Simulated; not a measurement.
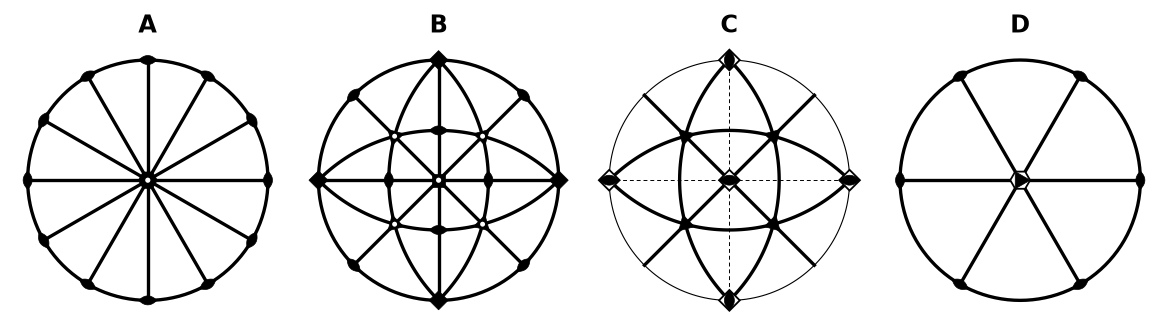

Stereographic projection: heavy lines are mirror planes (a heavy rim: a mirror in the plane of the page); lens, triangle, square and hexagon are 2-, 3-, 4- and 6-fold axes, a lens in an open square is −4, a triangle in an open hexagon −6; thin dashed diameters join the ends of axes that lie in the page; a small open circle marks inversion. Each shows the symmetry elements. The c axis points at the viewer. Computed from the symmetry of the structures below (computed or model cells, partly hypothetical).

Q: Match each stereogram to its crystal.
1. Rb3AuO, No. 221, Pm-3m
2. TiB, F-43m, No. 216
3. WN, P-6m2 (No. 187)
4. ScTe, P6₃/mmc (No. 194)

A: A is 4 (point group 6/mmm); B is 1 (point group m-3m); C is 2 (point group -43m); D is 3 (point group -6m2).

Run times: 4 timed runs behind this took 7.1 to 77 s of wall time each, on one thread of Arm Neoverse V2 or Intel Xeon Platinum 8488C (Sapphire Rapids), where recorded. Some shared hosts; development build.
